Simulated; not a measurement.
```cif
data_structure
_symmetry_space_group_name_H-M 'P 1'
_symmetry_Int_Tables_number 1
_cell_length_a 11.2429
_cell_length_b 11.2429
_cell_length_c 11.2429
_cell_angle_alpha 109.471
_cell_angle_beta 109.471
_cell_angle_gamma 109.471
_cell_volume 1093.99
loop_
_atom_site_label
_atom_site_type_symbol
_atom_site_fract_x
_atom_site_fract_y
_atom_site_fract_z
_atom_site_occupancy
La1 La 0.25000 0.25000 0.50000 1
Cd1 Cd 0.50674 0.25000 0.24767 1
Cd2 Cd 0.75000 0.25000 0.00000 1
Cd3 Cd 0.99767 0.50674 0.50000 1
Cd4 Cd 0.25000 0.50674 0.24767 1
Cd5 Cd 0.99767 0.25000 0.75674 1
Cd6 Cd 0.75000 0.75000 0.50000 1
Cd7 Cd 0.50233 0.50233 0.00907 1
Cd8 Cd 0.75907 0.50233 0.75233 1
Cd9 Cd 0.99326 0.74093 0.24326 1
Cd10 Cd 0.50674 0.99767 0.50000 1
Cd11 Cd 0.25000 0.75000 0.00000 1
Cd12 Cd 0.74093 0.99326 0.24326 1
Cd13 Cd 0.50233 0.75907 0.75233 1
Cd14 Cd 0.99326 0.99326 0.99093 1
Cd15 Cd 0.25000 0.99767 0.75674 1
Te1 Te 0.25000 0.97805 0.50000 1
Te2 Te 0.49673 0.99884 0.24884 1
Te3 Te 0.75211 0.00327 0.00211 1
Te4 Te 0.97805 0.25000 0.50000 1
Te5 Te 0.25000 0.25000 0.22805 1
Te6 Te 0.99884 0.99884 0.74673 1
Te7 Te 0.74789 0.50116 0.50000 1
Te8 Te 0.50116 0.25000 0.99789 1
Te9 Te 0.74789 0.25000 0.75116 1
Te10 Te 0.99884 0.49673 0.24884 1
Te11 Te 0.50116 0.74789 0.50000 1
Te12 Te 0.25000 0.50116 0.99789 1
Te13 Te 0.75211 0.75211 0.25327 1
Te14 Te 0.52195 0.52195 0.77195 1
Te15 Te 0.00327 0.75211 0.00211 1
Te16 Te 0.25000 0.74789 0.75116 1
```

All numbers below come from DFT PBEsol, scalar-relativistic, plane waves, PAW.

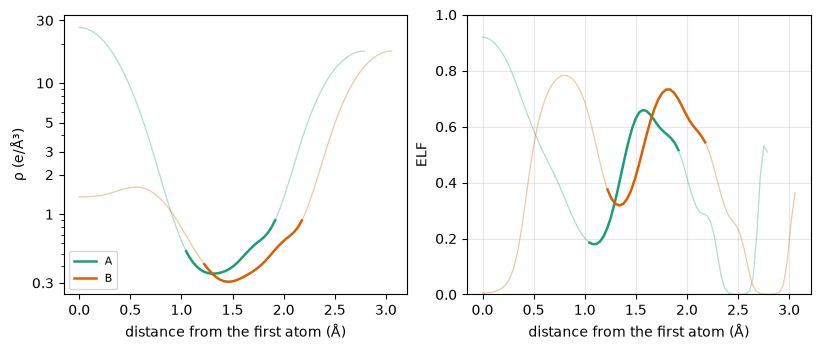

LaCd₁₅Te₁₆ (cell charge +1, with a compensating background) (cell with a defect). Valence charge density (pseudo) and electron localisation function along straight lines between neighbouring atoms. Thin, pale parts lie inside the atomic spheres.

Core electrons are frozen (PAW), and the valence fields are smoothed inside the atomic spheres.

### Which curve belongs to which contact (Cd–Te and La–Te)? The first atom named is at distance zero.

Curve A: Cd–Te (2.79 Å): the density is about 0.36 e/Å³ at the midpoint; the ELF is about 0.50 at the midpoint. Curve B: La–Te (3.06 Å): ρ at the midpoint is about 0.31 e/Å³; the ELF is about 0.45 at the midpoint and 0.30 at its lowest between the atoms.

Time and hardware: the PBEsol relaxation behind this (32 atoms in its input) took 36 s of wall time on 8 threads of Arm Neoverse V2, with a peak memory of 3.7 GiB. Command: `dft run input.yaml --threads 8 --pin off --max-ram 16384MiB --backend cpu --events-out ev --progress --plain --runs-dir out`. The host was shared, so the time is rough. The program was a development build.
